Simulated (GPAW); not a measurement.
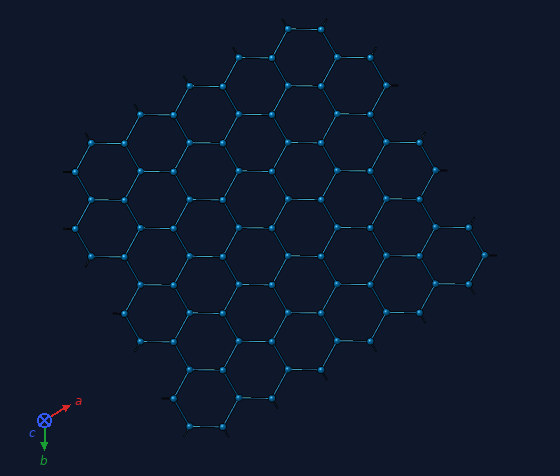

A cut-out of a periodic net derived from a crystal structure. Nodes are coloured by topological kind. One layer is drawn. Edges to nodes outside the piece are drawn as stubs.

Question: Describe the net.

Answer: A uninodal 3-connected, two-periodic (layers) net. It is the hcb net, known from graphene.

Question: Give point symbol and coordination sequence.

Answer: 6^3, sequence 3, 6, 9, 12.

Origin of the net. BaSi₂ (space group P-3m1, No. 164): a cell listed in the Materials Project, as set up for an electronic-structure calculation. Bonds are taken as Si–Si below 2.8 Å; Ba is left out of the net, as the electropositive filling of the structure. The graph is simplified in the usual way: terminal and isolated atoms are pruned, two-connected atoms become edges. Si is a 3-connected node.

Time and hardware: the PBE single point behind this (3 atoms in its input) took 35 s on one thread of Arm Neoverse V1. The host was shared, so the time is rough.
